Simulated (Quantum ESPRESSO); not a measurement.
# A series of single points on CoO

System: CoO (R-3m, 2 atoms in the cell).
Method: Kohn-Sham DFT of a periodic cell, PBE, SSSP 1.3 efficiency PBE, spin-polarised (Quantum ESPRESSO 7.5).

The 7 runs differ only in the geometry, by an even scaling of the cell at fixed fractional positions. The structure derives from a Materials Project entry.

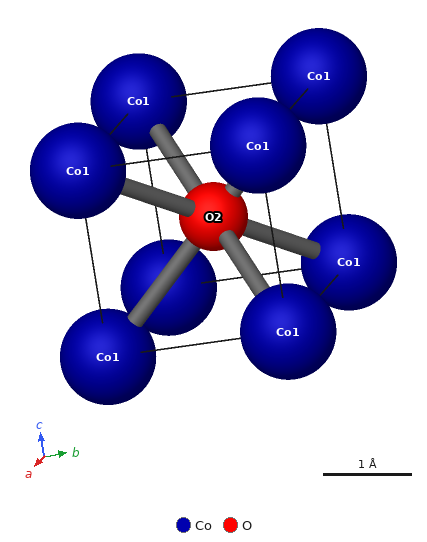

Figure 1. The structure of run 4 (ball-and-stick view of the cell of the calculation, seen slightly off an axis; atoms are numbered from 1 in the order of the input).

## Input of run 4
```
&CONTROL
  calculation = 'scf'
  prefix = 'pwscf'
  outdir = './tmp'
  pseudo_dir = './pseudo'
  tprnfor = .true.
  tstress = .true.
  disk_io = 'nowf'
/
&SYSTEM
  ibrav = 0
  nat = 2
  ntyp = 2
  ecutwfc = 55
  ecutrho = 440
  nbnd = 21
  occupations = 'smearing'
  smearing = 'fd'
  degauss = 0.00367493
  nspin = 2
  starting_magnetization(1) = 0.1176
  starting_magnetization(2) = 0
/
&ELECTRONS
  conv_thr = 4d-10
  electron_maxstep = 120
  mixing_beta = 0.3
/
ATOMIC_SPECIES
Co    58.9332 Co_pbe_v1.2.uspp.F.UPF
O     15.9990 O.pbe-n-kjpaw_psl.0.1.UPF
CELL_PARAMETERS angstrom
   1.5054695445    0.8691832468    2.4399269062
  -1.5054695445    0.8691832468    2.4399269062
   0.0000000000   -1.7383664936    2.4399269062
ATOMIC_POSITIONS crystal
Co     0.0000000000    0.0000000000    0.0000000000
O      0.5000000000    0.5000000000    0.5000000000
K_POINTS automatic
11 11 11 0 0 0
```

Command:
```bash
OMP_NUM_THREADS=1 mpirun -n 2 pw.x -nk 2 -in pw.in > pw.out
```

Lattice vectors (Å) and fractional positions of run 4:
```
   1.505470    0.869183    2.439927
  -1.505470    0.869183    2.439927
   0.000000   -1.738366    2.439927
Co  0.000000  0.000000  0.000000
O   0.500000  0.500000  0.500000
```

Run 2 differs from it as follows:
```diff
-   1.5054695445    0.8691832468    2.4399269062
-  -1.5054695445    0.8691832468    2.4399269062
-   0.0000000000   -1.7383664936    2.4399269062
+   1.4851228673    0.8574360872    2.4069508786
+  -1.4851228673    0.8574360872    2.4069508786
+   0.0000000000   -1.7148721745    2.4069508786
```

## Results, with one run withheld

```csv
run,volume per atom (Å³),"free energy per atom, from the lowest run given (meV)",pressure (GPa)
1,9.003,22.40,12.20
2,9.195,?,?
3,9.387,2.72,3.88
4,9.578,0.00,0.10
5,9.770,1.68,−3.43
6,9.961,7.39,−6.63
7,10.153,16.75,−9.55
```

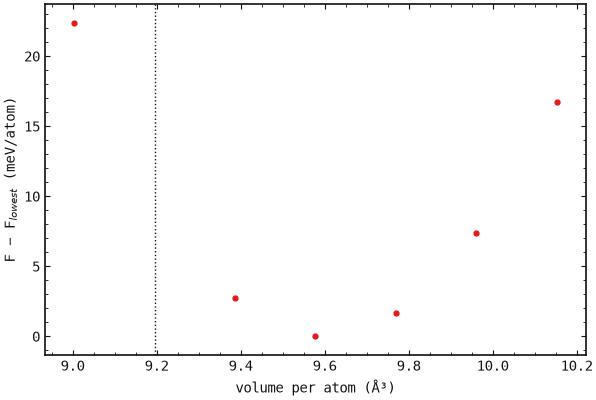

Figure 2. Free energy per atom of the runs given; the dotted line marks run 2.

Fit the runs given and predict run 2.

A cubic polynomial in V^(−2/3) (the Birch–Murnaghan form), fitted to the 6 runs given, misses them by at most 0.04 meV per atom. With x = V^(−2/3) − 0.22093 Å⁻², it reads F = 0.06802 − 239.62 x + 2.4811e+05 x² − 7.1021e+05 x³ (meV per atom). At run 2 it gives 10.03 meV per atom, and the run itself gives 10.09. The slope of the fit gives a pressure −dF/dV of 8.17 GPa there, and the run prints 7.87 GPa. The two needn't agree exactly: the fit is approximate, and the printed stress is taken on a finite basis. The fit has its minimum at 9.598 Å³ per atom, where V d²F/dV² gives 180 GPa. Cell shape and fractional positions are held, so this is the stiffness under even scaling; the relaxed bulk modulus wasn't computed.

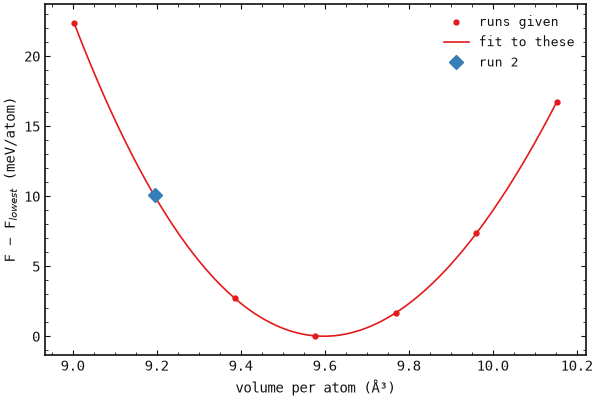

Figure 3. The fit and the withheld run.

## Some lines of the output (run 2)
```
[...]
     total energy              =    -340.08565454 Ry
     total energy              =    -340.08558225 Ry
     total energy              =    -340.08566563 Ry
     total energy              =    -340.08567219 Ry
     total energy              =    -340.08569909 Ry
     total energy              =    -340.08570196 Ry
     total energy              =    -340.08570072 Ry
     total energy              =    -340.08570209 Ry
     total energy              =    -340.08570240 Ry
     the Fermi energy is    14.8966 ev
!    total energy              =    -340.08570240 Ry
     The total energy is F=E-TS. E is the sum of the following terms:
     Computing stress (Cartesian axis) and pressure
          total   stress  (Ry/bohr**3)                   (kbar)     P=       78.74
```

Time and hardware: 7 timed runs behind this (PBE single point; inputs of 2 atoms) needed 63 to 83 s of wall time each (median 67 s), on 2 MPI ranks of Intel Xeon Platinum 8375C (Ice Lake). The hosts were shared with other jobs.
